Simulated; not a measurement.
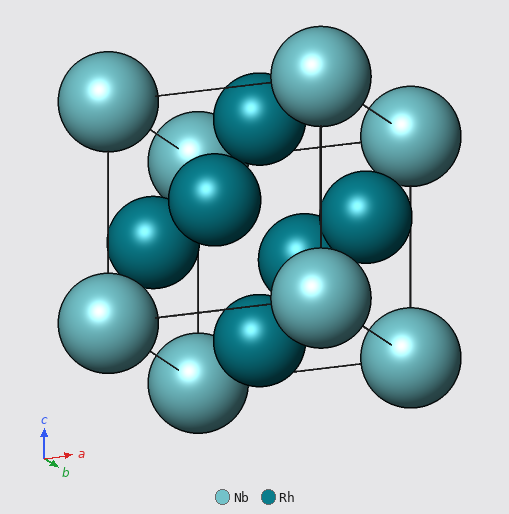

A spheres-only rendering, viewed from a general direction. The lines enclose the simulation cell; boundary atoms appear with their images.

Here is the input:
```yaml
crystal:
  lattice:
    - [3.8272861374, 0.0, 0.0]
    - [0.0, 3.8272861374, 0.0]
    - [0.0, 0.0, 3.8272861374]
  atoms:
    - { symbol: Nb, position: [0.0, 0.0, 0.0] }
    - { symbol: Rh, position: [0.0, 0.5, 0.5] }
    - { symbol: Rh, position: [0.5, 0.0, 0.5] }
    - { symbol: Rh, position: [0.5, 0.5, 0.0] }
basis:
  ecutwfc: 500
kpoints:
  mp_grid: { grid: [12, 12, 12] }
hamiltonian:
  xc: r2scan
scf:
  occupations: { method: gaussian, width: 0.1 }
output:
  forces: true
  stress: true
  eigenvalues: true
  write_density: true
  write_potential: true
  elf: true
  volumetric_format: npy
```
Run as:
```sh
dft run input.yaml --threads 1 --pin off --max-ram 2560MiB --backend cpu --events-out ev --progress --plain --runs-dir out
```

Calculation details: unnamed code, DFT r2SCAN, scalar-relativistic, plane waves, PAW; cutoff 500 eV, k-grid 12×12×12, Gaussian smearing of 0.1 eV, no spin polarisation.

### Metal or not?

No gap: in this calculation bands cross the Fermi level.

### Which way would the volume go on relaxing?

The computed pressure is 9.0 GPa (compressed: it would expand).

Provenance: a structure based on an entry of the Crystallography Open Database. The cell was then strained or its atoms displaced on purpose. It was run through an electronic-structure code as a DFT input.

At this level of theory the cell isn't at rest (compressed, at 9 GPa), so its distances can differ from those at equilibrium, the more so the softer the solid.

Time and hardware: the r2SCAN single point behind this (4 atoms in its input) took 23 s on one thread of Arm Neoverse V2. The host was shared, so the time is rough. The program was a development build.
